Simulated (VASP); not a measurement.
```
CELL_PARAMETERS angstrom
6.33193 0.00000 0.00000
0.00000 6.33193 0.00000
0.00000 0.00000 6.33193
ATOMIC_POSITIONS crystal
Ca 0.00000 0.00000 0.00000
Ca 0.50000 0.50000 0.00000
Ca 0.50000 0.00000 0.50000
Ca 0.00000 0.50000 0.50000
Cl 0.25000 0.25000 0.25000
Cl 0.75000 0.75000 0.25000
Cl 0.75000 0.25000 0.75000
Cl 0.25000 0.75000 0.75000
Cl 0.75000 0.25000 0.25000
Cl 0.25000 0.75000 0.25000
Cl 0.25000 0.25000 0.75000
Cl 0.75000 0.75000 0.75000
```

Space group Fm-3m; a structure from a database of computed crystals, not necessarily the ambient phase; computed pressure about 8 GPa in this cell.

Method: Kohn-Sham DFT of a periodic cell, PBEsol, VASP PAW PBE potentials, recommended in VASP 6.6.1.

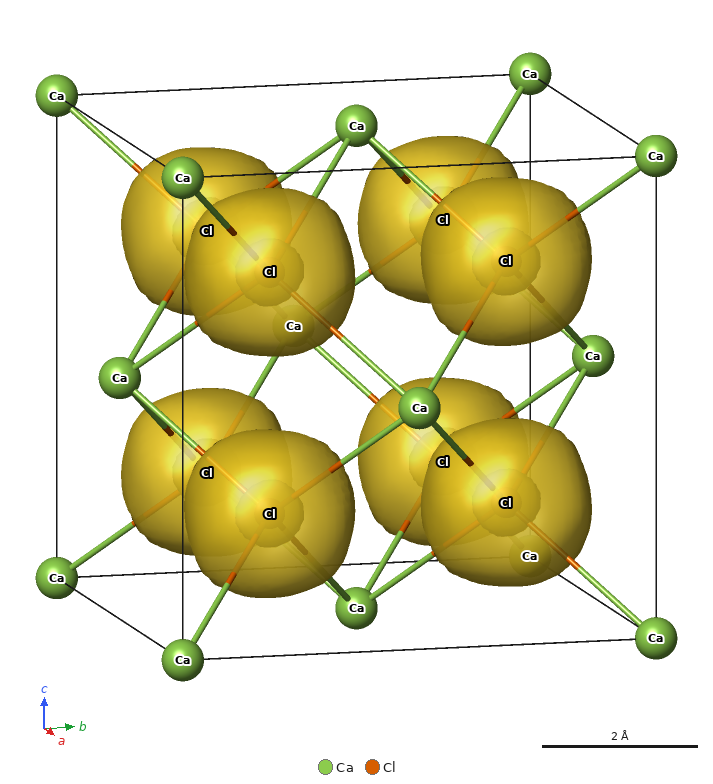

CaCl$_{2}$. Isosurface of the ELF at 0.75 (yellow), seen slightly off an axis. Core shells and regions of very low density are left out. Sticks mark near contacts.

Q: Describe the localisation domains.

A: At this value the surface marks out eight regions wrapped around Cl (the valence shell of each), counted in one cell of 12 atoms. Regions shared between cells count once.

Values along the shortest contacts:
Ca–Cl (2.74 Å): the ELF peaks at about 0.90 in the valence shell of Cl, 0.8 Å from its nucleus, and is about 0.20 at the midpoint: an ionic contact with no shared pair.

The PBEsol single point behind this (3 atoms in its input) took 56 s of wall time on one MPI rank of AMD EPYC 7R43 (Zen 3). The command was `mpirun -np 1 vasp_std > vasp.out`. The host was shared, so the time is rough.
